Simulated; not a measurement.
## Run report: Al, single-point calculation

System: Al (slab, 8 atoms in the cell).
Method: DFT PBE, scalar-relativistic, plane waves, PAW, PAW set soft_1, no spin polarisation.

The structure derives from a Materials Project entry. Figures and captions count atoms from 1; the log counts them from 0 in places.

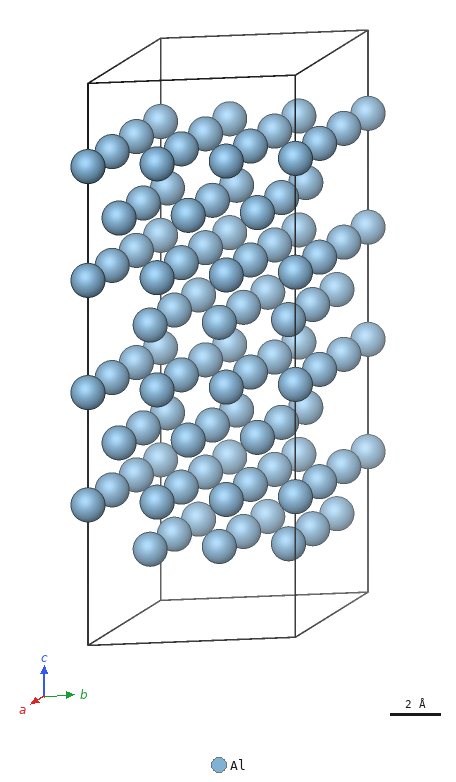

**Figure 1.** The structure (spheres-only view of the 3 × 3 repeat of the cell, with the vacuum cut short, seen slightly off an axis). An atom can appear more than once, as a periodic image.

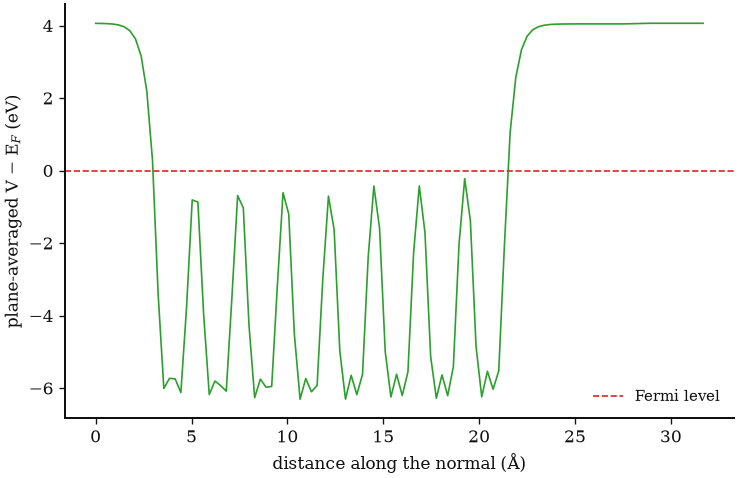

**Figure 2.** Plane average of the electrostatic potential energy of an electron across the cell, from the Fermi level. The vacuum level lies 4.05 eV above the Fermi level.

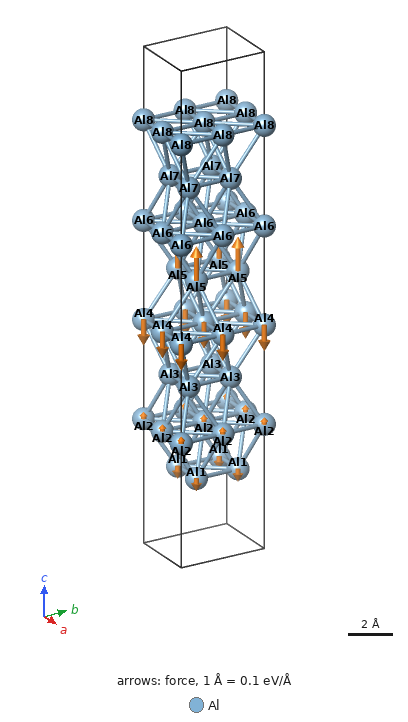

**Figure 3.** Forces on the atoms as orange arrows (ball-and-stick view of the 2 × 2 repeat of the cell, with the vacuum cut short, seen slightly off an axis; atoms are numbered from 1 in the order of the input); the smallest are left out. The largest act on Al5 (0.16 eV/Å); Al4 (0.12 eV/Å); Al1 (0.06 eV/Å). The geometry is not a stationary point of this energy.

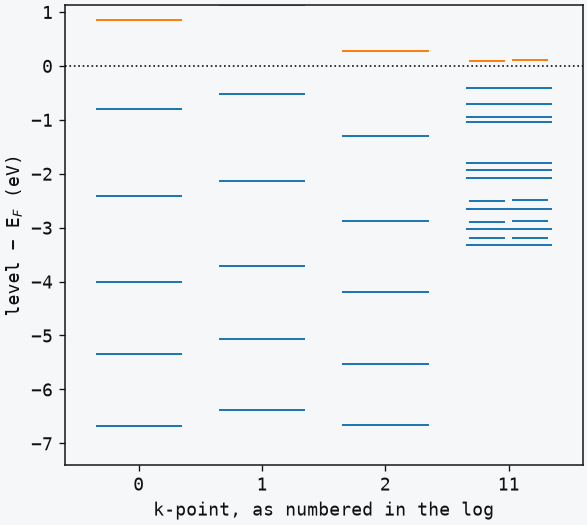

**Figure 4.** Kohn–Sham levels near the Fermi level (dotted) at the few k-points that the log prints; levels within 0.02 eV of each other stand side by side. The system is metallic on the full mesh.

These pictures come from the run below.

## Input file
```yaml
crystal:
  lattice:
    - [2.8535431553, 0.0, 0.0]
    - [-1.4267715776, 2.4712408633, 0.0]
    - [0.0, 0.0, 31.9749291745]
  atoms:
    - { symbol: Al, position: [0.3333333333, 0.6666666667, 0.1250980097] }
    - { symbol: Al, position: [0.0, 0.0, 0.1984481219] }
    - { symbol: Al, position: [0.6666666667, 0.3333333333, 0.2717982342] }
    - { symbol: Al, position: [0.0, 0.0, 0.3451483464] }
    - { symbol: Al, position: [0.3333333333, 0.6666666667, 0.4179223923] }
    - { symbol: Al, position: [0.0, 0.0, 0.4916598226] }
    - { symbol: Al, position: [0.6666666667, 0.3333333333, 0.5654146322] }
    - { symbol: Al, position: [0.0, 0.0, 0.6403432221] }
basis:
  ecutwfc: 420
kpoints:
  mp_grid: { grid: [9, 9, 1] }
hamiltonian:
  xc: pbe
  pseudopotentials: { kind: paw, paw: { folder: soft_1 } }
scf:
  occupations: { method: gaussian, width: 0.1 }
output:
  forces: true
  eigenvalues: true
efield:
  axis: 3
  dipole_correction: true
  ramp_width: 0.04
```

Command:
```bash
dft run input.yaml --threads 1 --pin off --max-ram 3072MiB --backend cpu --events-out ev --progress --plain --runs-dir out
```

## Log
```
Engine: dft, aarch64-unknown-linux-gnu
Pseudopotentials: kind: paw
Pseudopotential: Al, paw, valence charge 3, recommended cutoff 420 eV (normal), [file]
Functional definition: PBE
  parameter kappa = 0.804
  parameter beta = 0.06672455060314922
  exchange = pbe_x(kappa = kappa, mu = beta*pi^2/3)
  correlation = pbe_c(beta = beta)
Crystal: 8 atoms, lattice volume = 225.481 Å³
Basis set: ecut = 420 eV, 4451 PW (Γ), exchange–correlation on 40×40×432 points (8 copies of the dense FFT grid, shifted against one another)
Bands: 20, of which v1, the nominal top of the filled ones, is band 12 counted from 1 (11 counted from 0)
Symmetry: 6 space group operations
Space group: P3m1 (ITA 156), of the structure as read, at distance tolerance 6.1e-5 Å
k-points: 12 of 81 (time reversal used)
Non-local potential: Al, projectors of the file, l = 0: 2, l = 1: 2, l = 2: 1
PAW form: soft (Blöchl's): semilocal exchange-correlation on the pseudo side does not see the compensation charge
PAW one-centre angular grid: Al, 110 points (default); XC on 64 Gauss nodes
Initial density: superposition of atomic densities (neutral atoms: chi_scale 0, normalization atom)
Initial wavefunctions: pseudopotential atomic-orbital guess
Functional: x = pbe(κ = 0.804, μ = 0.2195149727645171), c = pbe(β = 0.06672455060314922)
SCF iter   1: F=—  HF=-4299.961484 eV  |F-HF|=—  |Δ(HF+E_count)|=         —  Δρ=1.95e-2  dr2=1.10e1  ethr=3.10e-3  p=0.000 e·Å  D=1.10e-8 V/Å  ΔV_dip=-0.00 eV  dr2_dipole=5.27e-2  V_vac-E_F(+/−)=6.78/6.78 eV  ⟨swp⟩=9.8  Hψ=1789  notcnv=0  defer=1
efield: sawtooth ramp at fractional position 0.8627 (placed from the atoms, in the widest stretch of the axis that holds none; the zero of the levels goes with the place), width 0.0400; the density the first Hamiltonian is built on has a dipole p = 0.000 e·Å; the dipole correction subtracts the counter field D = 1.10e-8 V/Å, which shifts the + side's vacuum level by -0.00 eV against the − side's; the planar-averaged density in the ramp window peaks in size at 2.2e-8 e/Å³
preconditioner: auto → LDOS  [metal: Δε(μ)=0.049 eV  Ē_g=7.039 eV  σ=0.100 eV  W_gap=0.27  n_scr=18 (ndim 8)  ℏωp=12.1 eV  f_vac=0.325  D(μ)=5.21/eV (n_scr^D=20)  β→1.0]
SCF iter   2: F=—  HF=-4299.190661 eV  |F-HF|=—  |Δ(HF+E_count)|=   7.71e-1  Δρ=6.98e-3  dr2=4.04e-1  ethr=3.10e-3  p=0.002 e·Å  D=1.54e-3 V/Å  ΔV_dip=-0.05 eV  dr2_dipole=3.22e-2  V_vac-E_F(+/−)=3.59/3.64 eV  ⟨swp⟩=3.9  Hψ=609  notcnv=0  defer=26
SCF iter   3: F=—  HF=-4299.178566 eV  |F-HF|=—  |Δ(HF+E_count)|=   1.21e-2  Δρ=1.90e-3  dr2=5.56e-2  ethr=1.68e-3  p=0.001 e·Å  D=9.79e-4 V/Å  ΔV_dip=-0.03 eV  dr2_dipole=3.11e-4  V_vac-E_F(+/−)=4.17/4.21 eV  ⟨swp⟩=3.2  Hψ=402  notcnv=0  defer=26
SCF iter   4: F=—  HF=-4299.174966 eV  |F-HF|=—  |Δ(HF+E_count)|=   3.60e-3  Δρ=3.81e-4  dr2=7.55e-4  ethr=2.32e-4  p=0.001 e·Å  D=6.31e-4 V/Å  ΔV_dip=-0.02 eV  dr2_dipole=8.16e-5  V_vac-E_F(+/−)=4.05/4.07 eV  ⟨swp⟩=2.8  Hψ=379  notcnv=0  defer=26
SCF iter   5: F=—  HF=-4299.175077 eV  |F-HF|=—  |Δ(HF+E_count)|=   1.11e-4  Δρ=1.21e-4  dr2=9.94e-5  ethr=3.15e-6  p=0.001 e·Å  D=5.23e-4 V/Å  ΔV_dip=-0.02 eV  dr2_dipole=1.29e-5  V_vac-E_F(+/−)=4.05/4.07 eV  ⟨swp⟩=2.2  Hψ=376  notcnv=0  defer=26
SCF iter   6: F=—  HF=-4299.175124 eV  |F-HF|=—  |Δ(HF+E_count)|=   4.66e-5  Δρ=2.58e-5  dr2=1.27e-5  ethr=4.14e-7  p=0.001 e·Å  D=4.50e-4 V/Å  ΔV_dip=-0.01 eV  dr2_dipole=9.44e-8  V_vac-E_F(+/−)=4.05/4.06 eV  ⟨swp⟩=2.2  Hψ=344  notcnv=0  defer=26
SCF iter   7: F=—  HF=-4299.175123 eV  |F-HF|=—  |Δ(HF+E_count)|=   9.26e-8  Δρ=8.40e-6  dr2=1.76e-6  ethr=5.27e-8  p=0.001 e·Å  D=4.44e-4 V/Å  ΔV_dip=-0.01 eV  dr2_dipole=1.32e-8  V_vac-E_F(+/−)=4.05/4.06 eV  ⟨swp⟩=2.0  Hψ=302  notcnv=0  defer=26
SCF iter   8: F=-4299.175123 eV  HF=-4299.175124 eV  |F-HF|=1.28e-8  |Δ(HF+E_count)|=   5.53e-8  Δρ=2.90e-6  dr2=6.78e-8  ethr=4.17e-10  p=0.001 e·Å  D=4.44e-4 V/Å  ΔV_dip=-0.01 eV  dr2_dipole=4.35e-9  V_vac-E_F(+/−)=4.05/4.06 eV  ⟨swp⟩=15.9  Hψ=1808  notcnv=0
SCF 1 converged in 8 iterations: F = -4299.175123 eV  dr2 = 6.78e-8
  greatest PAW one-centre occupation: 0.465 electrons in one spin orbital (limit 2), on the Al atom at site 7 (counted from 0), in its partial waves of l = 0
SCF converged after 8 iterations
Free energy (F): -4299.175123 eV
Harris-Foulkes:  -4299.175124 eV  (|F-HF|=1.28e-8)
Internal energy: -4299.152037 eV  (E = F + TS)
E sigma→0 (E₀):  -4299.163580 eV
Entropy (-TS):   -0.023087 eV (-2.886 meV/atom)
Fermi energy:    3.034918 eV
Dipole field:    D = 0.000527 V/Å  (p = 0.000657 e·Å, saw-weighted, corrected)
Work function:   Φ+ = 4.0454 eV   Φ− = 4.0623 eV
Levels:          The Fermi level and band energies are counted from a zero that moves with the ramp; work functions are not
--- Per-component energies (eV) ---
  E_band       = -30.934555
  E_kinetic    = 175.851341
  E_local      = -6633.897308  (includes V_loc(G=0)·N_el)
  E_nonlocal   = 80.114879
  E_hartree    = 3302.394180
  E_xc         = -298.995526
  E_vxc        = -229.983654  (∫ρ·V_xc dr)
  E_paw        = -3755.035400  (= ΣΔE_a)
  E_vpaw       = -27.809672  (= ΣTr[D̂ρ^β])
  E_aug_tail   = -0.000016  (compensation charges beyond the density's cutoff)
  E_efield     = 0.000000  (sawtooth field / dipole correction)
  E_vefield    = 0.000300  (∫n·V_field dr)
  E_ewald      = 2830.415812
  E_smearing   = -0.023087  (= −TS)
  E_closure    = -0.000000  (closes the sum)
  Σ components = -4299.175123   (vs F -4299.175123, Δ=0.00e0)
--- Forces (eV/Å), atoms counted from 1 ---
  atom   1  Al    -0.00000000     0.00000000    -0.06070942
  atom   2  Al     0.00000000    -0.00000000     0.03333853
  atom   3  Al     0.00000000    -0.00000000     0.00425544
  atom   4  Al     0.00000000     0.00000000    -0.12467687
  atom   5  Al    -0.00000000     0.00000000     0.16220196
  atom   6  Al     0.00000000    -0.00000000    -0.01851784
  atom   7  Al     0.00000000    -0.00000000     0.02710052
  atom   8  Al    -0.00000000     0.00000000    -0.02301813
  max |Σ_I F_I| component: 2.58e-5 eV/Å
--- Band table (eV; the first three rows and the last of 12) ---
  k-point 0: bands = ["-8.0276", "-7.7007", "-7.2490", "-6.5736", "-5.7814", "-4.7853", "-3.6476", "-2.3144", "-0.9653", "0.6204", "2.2346", "3.8857", "5.4020", "6.5206", "6.9283", "8.0549", "8.0852", "9.9464", "9.9781", "12.2210"]
  k-point 1: bands = ["-7.7291", "-7.4027", "-6.9518", "-6.2776", "-5.4868", "-4.4922", "-3.3560", "-2.0224", "-0.6855", "0.9005", "2.5109", "4.1572", "5.6724", "6.7998", "7.2192", "8.3126", "8.3605", "10.0387", "10.0654", "10.3090"]
  k-point 2: bands = ["-6.8377", "-6.5127", "-6.0643", "-5.3934", "-4.6068", "-3.6172", "-2.4866", "-1.1551", "0.1513", "1.7285", "3.3121", "4.8898", "5.9519", "6.4104", "6.5342", "6.8506", "7.4217", "7.7085", "8.0955", "8.2269"]
  k-point 11: bands = ["-0.2930", "-0.1541", "-0.1511", "0.0049", "0.1454", "0.1538", "0.3759", "0.5370", "0.5514", "0.9533", "1.1054", "1.2422", "1.9980", "2.0803", "2.3263", "2.6335", "3.1339", "3.1420", "4.1987", "4.2126"]
```

## Key numbers

```tsv
quantity	value
outcome	converged
electrons treated	24
free energy	−4299.1751 eV
work function, top face	4.05 eV
work function, bottom face	4.06 eV
Fermi energy	3.035 eV
gap on the k-point mesh	none (metallic)
work function (upper face)	4.05 eV
largest force (length of the vector)	0.162 eV/Å
hardware	1 thread of Arm Neoverse V1, 24 GiB of memory available, shared host
wall time	9.6 s
peak memory	0.34 GiB
```
